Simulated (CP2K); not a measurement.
# NbTe₂: 6 runs along one coordinate

System: NbTe₂ (P-3m1, 3 atoms in the cell).
Method: Kohn-Sham DFT of a periodic cell, PBE, GTH-PBE with UZH-TZVP basis, no spin polarisation (CP2K 2026.2).

The 6 runs differ only in the geometry, by an even scaling of the cell at fixed fractional positions. The structure derives from a Materials Project entry.

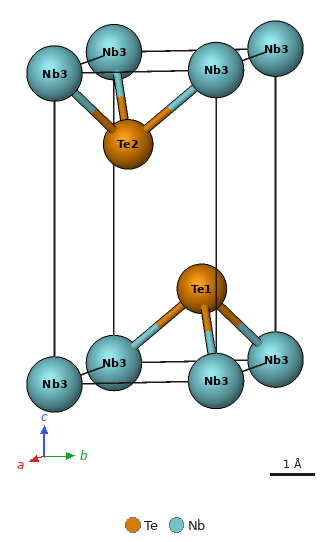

Figure 1. The structure of run 4 (ball-and-stick view of the cell of the calculation, seen slightly off an axis; atoms are numbered from 1 in the order of the input).

## Input of run 4
```
&GLOBAL
  PROJECT nbte2_eos
  RUN_TYPE ENERGY_FORCE
  PRINT_LEVEL LOW
&END GLOBAL
&FORCE_EVAL
  METHOD QS
  STRESS_TENSOR ANALYTICAL
  &DFT
    BASIS_SET_FILE_NAME BASIS_MOLOPT_UZH
    POTENTIAL_FILE_NAME POTENTIAL_UZH
    WFN_RESTART_FILE_NAME previous-RESTART.kp
    &MGRID
      CUTOFF 450
      REL_CUTOFF 60
      NGRIDS 4
    &END MGRID
    &QS
      METHOD GPW
      EPS_DEFAULT 1.0E-10
    &END QS
    &KPOINTS
      SCHEME MONKHORST-PACK 8 8 4
      GAMMA_CENTERED T
      SYMMETRY T
      SYMMETRY_BACKEND SPGLIB
    &END KPOINTS
    &SCF
      SCF_GUESS RESTART
      EPS_SCF 1.0E-6
      MAX_SCF 100
      ADDED_MOS 15
      CHOLESKY OFF
      EPS_EIGVAL 1.0E-7
      &DIAGONALIZATION ON
        ALGORITHM STANDARD
      &END DIAGONALIZATION
      &MIXING ON
        METHOD BROYDEN_MIXING
        ALPHA 0.4
        BETA 1.5
        NBUFFER 8
      &END MIXING
      &SMEAR ON
        METHOD FERMI_DIRAC
        ELECTRONIC_TEMPERATURE 580.23
      &END SMEAR
    &END SCF
    &XC
      &XC_FUNCTIONAL PBE
      &END XC_FUNCTIONAL
    &END XC
    &PRINT
      &KPOINTS ON
      &END KPOINTS
      &MULLIKEN ON
      &END MULLIKEN
      &MO ON
        ENERGIES T
        OCCUPATION_NUMBERS T
        &EACH
          QS_SCF 0
        &END EACH
        ADD_LAST NUMERIC
      &END MO
    &END PRINT
  &END DFT
  &SUBSYS
    &CELL
      A 3.7451036323 0.0000000000 0.0000000000
      B -1.8725518161 3.2433548854 0.0000000000
      C 0.0000000000 0.0000000000 7.1956073611
      PERIODIC XYZ
    &END CELL
    &COORD
      SCALED
      Te  0.3333333333 0.6666666667 0.2543677700
      Te  0.6666666667 0.3333333333 0.7456322300
      Nb  0.0000000000 0.0000000000 0.0000000000
    &END COORD
    &KIND Te
      BASIS_SET TZVP-MOLOPT-PBE-GTH-q6
      POTENTIAL GTH-PBE-q6
    &END KIND
    &KIND Nb
      BASIS_SET TZVP-MOLOPT-PBE-GTH-q13
      POTENTIAL GTH-PBE-q13
    &END KIND
    &PRINT
      &ATOMIC_COORDINATES ON
      &END ATOMIC_COORDINATES
      &CELL ON
      &END CELL
    &END PRINT
  &END SUBSYS
  &PRINT
    &FORCES ON
    &END FORCES
    &STRESS_TENSOR ON
    &END STRESS_TENSOR
  &END PRINT
&END FORCE_EVAL
```

Command:
```bash
OMP_NUM_THREADS=1 cp2k.psmp -i nbte2_eos.inp -o nbte2_eos.out
```

Lattice vectors (Å) and fractional positions of run 4:
```
   3.745104    0.000000    0.000000
  -1.872552    3.243355    0.000000
   0.000000    0.000000    7.195607
Te  0.333333  0.666667  0.254368
Te  0.666667  0.333333  0.745632
Nb  0.000000  0.000000  0.000000
```

Run 2 differs from it as follows:
```diff
-      A 3.7451036323 0.0000000000 0.0000000000
-      B -1.8725518161 3.2433548854 0.0000000000
-      C 0.0000000000 0.0000000000 7.1956073611
+      A 3.6701813738 0.0000000000 0.0000000000
+      B -1.8350906868 3.1784703062 0.0000000000
+      C 0.0000000000 0.0000000000 7.0516564300
```

## Results, with one run withheld

| run | volume per atom (Å³) | free energy per atom, from the lowest run given (meV) | pressure (GPa) |
| --- | --- | --- | --- |
| 1 | 26.849 | 39.25 | 6.55 |
| 2 | 27.421 | ? | ? |
| 3 | 27.992 | 7.03 | 2.63 |
| 4 | 29.134 | 0.00 | −0.54 |
| 5 | 29.706 | 4.37 | −1.89 |
| 6 | 30.277 | 13.30 | −3.10 |

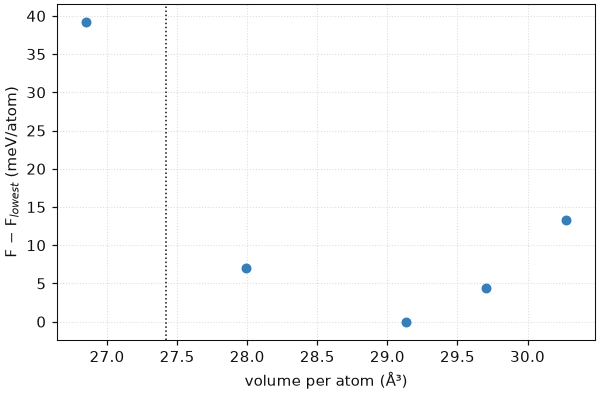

Figure 2. Free energy per atom of the runs given; the dotted line marks run 2.

Estimate the energy of run 2 from the others.

A cubic polynomial in V^(−2/3) (the Birch–Murnaghan form), fitted to the 5 runs given, misses them by under 0.01 meV per atom. With x = V^(−2/3) − 0.10656 Å⁻², it reads F = −0.11735 + 1151 x + 1.3517e+06 x² + 2.431e+06 x³ (meV per atom). At run 2 it gives 19.63 meV per atom, and the run itself gives 19.64. The slope of the fit gives a pressure −dF/dV of 4.48 GPa there, and the run prints 4.48 GPa. The fit has its minimum at 28.921 Å³ per atom, where V d²F/dV² gives 74.8 GPa. Cell shape and fractional positions are held, so this is the stiffness under even scaling; the relaxed bulk modulus wasn't computed and can be far lower in a crystal of layers, chains or molecules like this one.

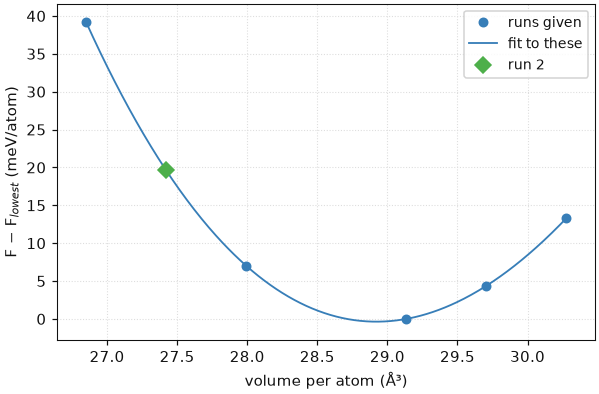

Figure 3. The fit and the withheld run.

## Some lines of the output (run 2)
```
[...]
 CELL| Volume [angstrom^3]:                                            82.261539
 CELL_REF| Volume [angstrom^3]:                                        82.261539
                        Smear method:                                FERMI_DIRAC
  Step     Update method      Time    Convergence         Total energy    Change
  Fermi energy:                                                 0.26388155928194
  Total energy:                                               -72.99310366371225
  Total energy (extrapolated to T->0):                        -72.99275409024443
 MO| E(Fermi):            0.263882 a.u.          7.180582 eV
```

Time and hardware: 6 timed runs behind this (PBE single point; inputs of 3 atoms) took 22 to 25 s of wall time each (median 23 s), on one thread of Arm Neoverse V1. The hosts were shared with other jobs.
